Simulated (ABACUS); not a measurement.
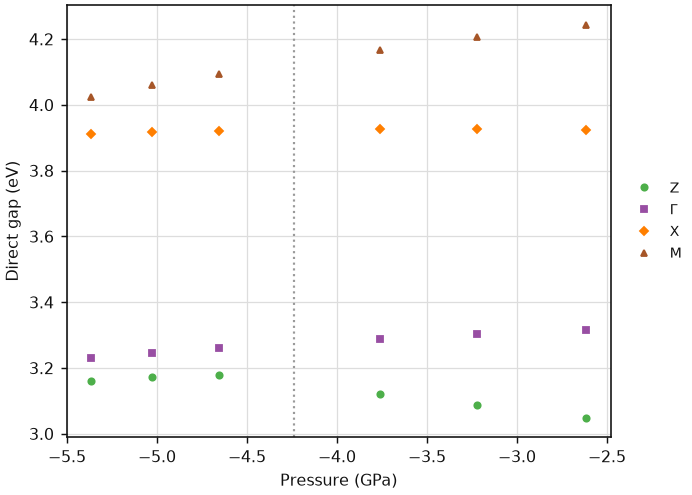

Direct gap at each named k point. One run is left out (dotted line).

System: CaHI, space group P4/nmm, 6 atoms in the cell. The cell is scaled at fixed shape and fractional positions. At 24.70 Å³/atom, a = 4.071 Å, c = 8.941 Å (tetragonal axes). Method: LDA, PseudoDojo NC SR 0.4.1 LDA stringent, no spin polarisation, no spin-orbit coupling, 6×6×2 k mesh, 1034 eV cutoff (ABACUS).

```csv
pressure,Z (eV),Γ (eV),X (eV),M (eV),volume (Å³/atom)
−5.4 GPa,3.16,3.23,3.91,4.03,26.18
−5.0 GPa,3.17,3.25,3.92,4.06,25.68
−4.7 GPa,3.18,3.26,3.92,4.09,25.19
−3.8 GPa,3.12,3.29,3.93,4.17,24.20
−3.2 GPa,3.09,3.30,3.93,4.21,23.71
−2.6 GPa,3.05,3.32,3.92,4.24,23.21
```

**What does the missing run, at −4.2 GPa, give?**

Fits through the other points give 3.15 eV at Z (a parabola), 3.27 eV at Γ (a straight line), 3.92 eV at X (a straight line) and 4.12 eV at M (a straight line). The run itself gives 3.15, 3.27, 3.92 and 4.13 eV, within 0.01 eV of the estimates.

The smallest gap over all k points computed is 3.06, 3.09, 3.12, 3.12, 3.11, 3.09 and 3.05 eV in turn; it lies up to 0.10 eV under the lowest value plotted. Spin-orbit coupling is left out, which matters for I. LDA, GGA and most meta-GGA functionals understate gaps.

Wall time of the runs with 6 atoms in the input: LDA equation of state (6 runs), 28 to 33 s each; LDA band structure, 32 s. They ran on 4 MPI ranks of AMD EPYC 7R43 (Zen 3). Launch command of the longest: `OMP_NUM_THREADS=1 mpirun -np 4 abacus > log`. The times give a sense of scale, and aren't a controlled comparison. The hosts were shared, so the times are rough.
